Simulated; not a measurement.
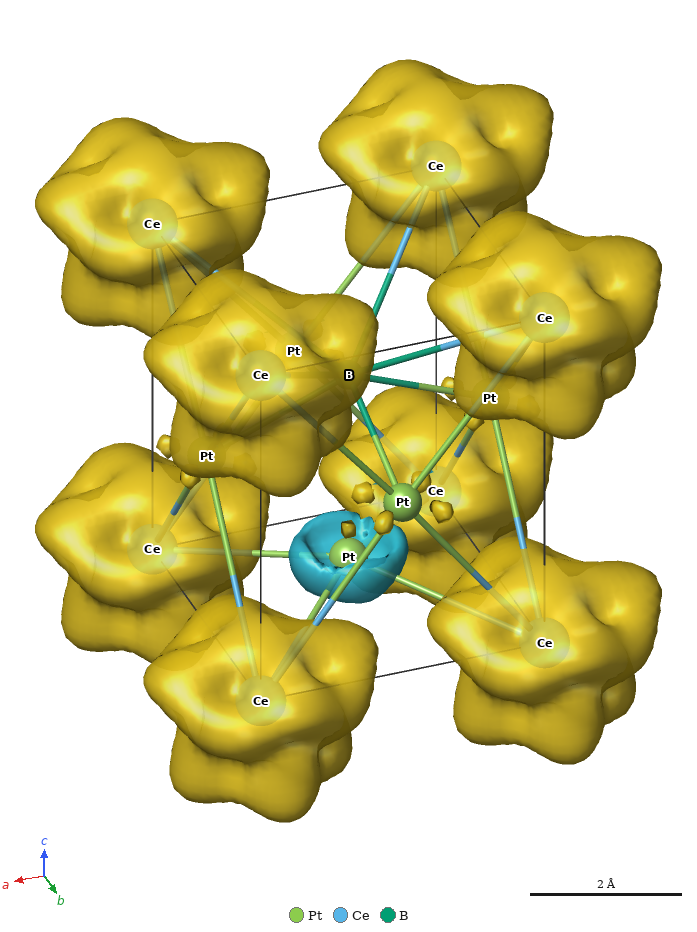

Figure. CeBPt₃. Isosurfaces of the magnetisation density (up minus down) at +0.006 (yellow) and −0.006 e/Å³ (cyan), seen at an oblique angle. Sticks mark near contacts.

Space group P4mm; computed pressure about −7 GPa in this cell; the SCF solution may not be the lowest one; no Hubbard U on the f states and no spin–orbit coupling; spin-polarised.

Theory: Kohn-Sham DFT of a periodic cell, PBEsol, built-in PAW.

In a PAW calculation such maps are meaningful between the atoms, not at the nuclei.

> Where is the spin, and how is it ordered?

The spin density sits on Ce: +0.6 μB in one cell of 5 atoms: parallel moments, as they must be, since the calculation's own cell holds one magnetic site. The cell of the calculation (5 atoms) carries 0.7 μB of net spin moment.

A run of the PBEsol single point behind this (5 atoms in its input) took 28 s of wall time on one thread of Intel Xeon at 2.3 GHz, with a peak memory of 0.54 GiB. The host was shared, so the time is rough. The program was a development build.
